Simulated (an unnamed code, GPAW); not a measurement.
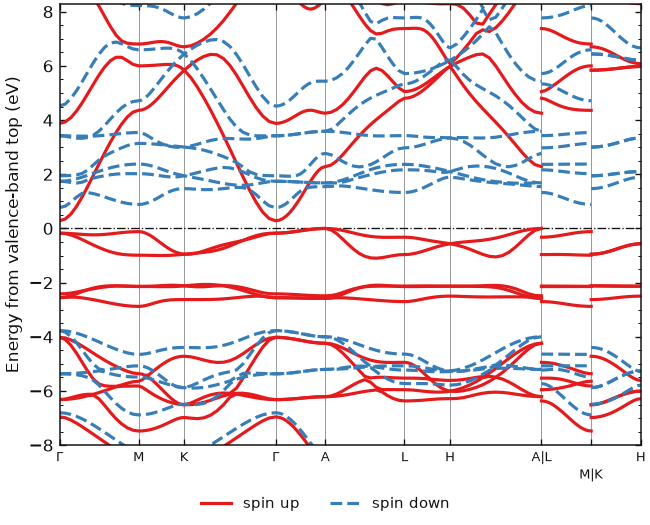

Band structure. Energies are counted from the top of the valence band.

**Which system does the plot belong to?**
A. EuCo$_{2}$P$_{2}$, space group I4/mmm (No. 139), 5 atoms in the primitive cell (a = 3.782 Å, c = 10.870 Å (tetragonal axes)); BLYP
B. MnH$_{2}$O$_{2}$, space group P-3m1 (No. 164), 5 atoms in the cell (a = 3.250 Å, c = 4.480 Å (hexagonal axes)); PBE
C. anatase TiO$_{2}$, space group I4_1/amd, 6 atoms in the primitive cell (a = 3.784 Å, c = 9.515 Å (tetragonal axes)); r2SCAN
D. wurtzite GaP, space group P6_3mc (No. 186), 4 atoms in the cell (a = 3.842 Å, c = 6.333 Å (hexagonal axes)); PBE0

B. A semiconductor. The gap along this path is 0.28 eV and indirect, from the valence-band top at A to the conduction-band bottom at Γ; the smallest direct gap within one spin is 0.46 eV, at Γ. The top filled level has spin up and the bottom empty one spin up. A hexagonal (primitive) lattice: the path Γ–M–K–Γ–A–L–H–A|L–M|K–H runs through the special points of its Brillouin zone.

Level of theory: PBE, unnamed-code PAW, collinear spin, ferromagnetic start, no spin-orbit coupling, 9×9×6 k mesh, 420 eV cutoff, Fermi-Dirac smearing of 0.05 eV; code unnamed.

The run ends ferromagnetic, with 5.00 μB a cell. A cell with one magnetic atom can't hold antiferromagnetic order, which such compounds often take. Forces of over 1 eV/Å show positions far from the minimum, so gaps and moduli don't describe the material at rest. LDA, GGA and most meta-GGA functionals understate gaps. The cell is at 11 GPa in this functional.

Time and hardware: PBE band structure in the unnamed code (5 atoms), 10 s on 2 threads. Time covers all that its run computed. The hosts were shared with other jobs. The unnamed code was a development build.
